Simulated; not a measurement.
```
Bi Te I
1.0
     4.30003    0.00000    0.00000
    -2.15001    3.72393    0.00000
     0.00000    0.00000    6.68429
Bi Te I
1 1 1
Cartesian
  0.0000 0.0000 6.1556
  2.1500 1.2413 4.4572
  0.0000 2.4826 1.5479
```

Space group P3m1; a structure from a database of computed crystals, not necessarily the ambient phase.

These are results of DFT LDA, scalar-relativistic, plane waves, PAW, not measurements.

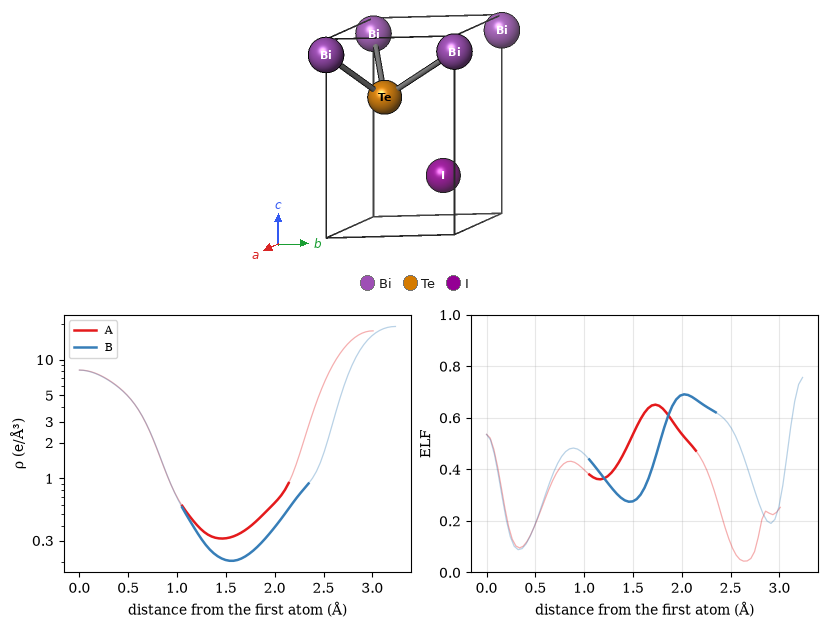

BiTeI. Valence charge density (pseudo) and ELF along straight lines between neighbouring atoms. Thin, pale parts lie inside the atomic spheres. The structure is drawn too.

In a PAW calculation such maps are meaningful between the atoms, not at the nuclei.

**Which curve belongs to which contact (Bi–I and Bi–Te)? The first atom named is at distance zero.**

Curve A: Bi–Te (3.01 Å): the density is about 0.31 e/Å³ at the midpoint; the ELF peaks at about 0.65 in the valence shell of Te, 1.3 Å from its nucleus, and drops to about 0.35 between the two atoms. Curve B: Bi–I (3.24 Å): ρ at the midpoint is about 0.21 e/Å³; the ELF is about 0.35 at the midpoint.

Cost: the LDA cell relaxation behind this (3 atoms in its input) needed 53 s of wall time on one thread of Intel Xeon 6975P-C (Granite Rapids), with a peak memory of 0.47 GiB. The command was `dft run input.yaml --threads 1 --pin off --max-ram 2560MiB --backend cpu --events-out ev --progress --plain --runs-dir out`. The host was shared, and the program was a development build.
